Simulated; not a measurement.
Structure data:

```yaml
crystal:
  lattice:
    - [2.44445, 0.00000, 0.00000]
    - [-1.22223, 2.11696, 0.00000]
    - [0.00000, 0.00000, 8.00003]
  atoms:
    - { symbol: Cu, position: [0.00000, 0.00000, 0.00000] }
    - { symbol: Cu, position: [0.33333, 0.66667, 0.25000] }
    - { symbol: Cu, position: [0.00000, 0.00000, 0.50000] }
    - { symbol: Cu, position: [0.66667, 0.33333, 0.75000] }
```

Q: Describe what this structure looks like.

A: The element is copper. The lattice is primitive hexagonal and the space group P6_3/mmc (No. 194). This arrangement goes by the name double hexagonal close-packed (α-La type). The cell holds four atoms. About every Cu there are twelve Cu at 2.44 Å. The bonds build a three-dimensional framework.

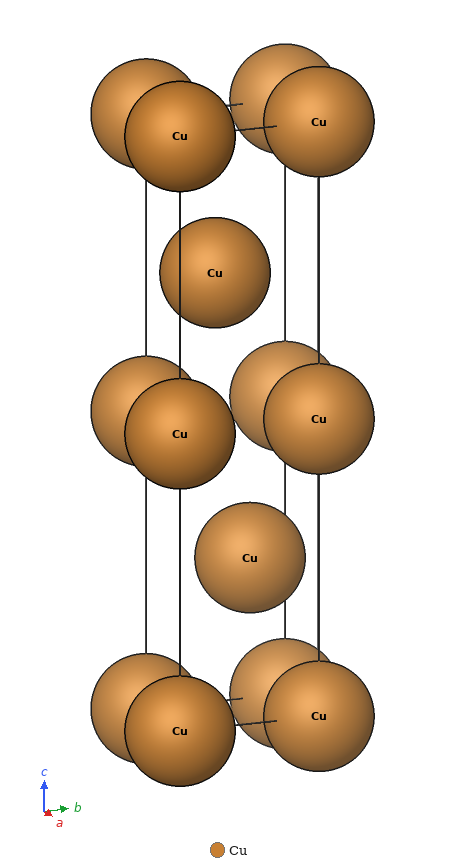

The crystal in a spheres-only representation, seen slightly off an axis. The lines enclose the conventional unit cell; boundary atoms appear with their images.

The cell started as a structure listed in the Materials Project. The cell was then strained or its atoms displaced on purpose. It was set up as input for a calculation with the program.

Run time: the LDA elastic-constant run behind this (4 atoms in its input) was stopped at its time limit after 6.7 min of wall time on one thread of Intel Xeon at 2.5 GHz (Skylake/Cascade Lake), with a peak memory of 0.84 GiB. The host was shared, and the program was a development build.
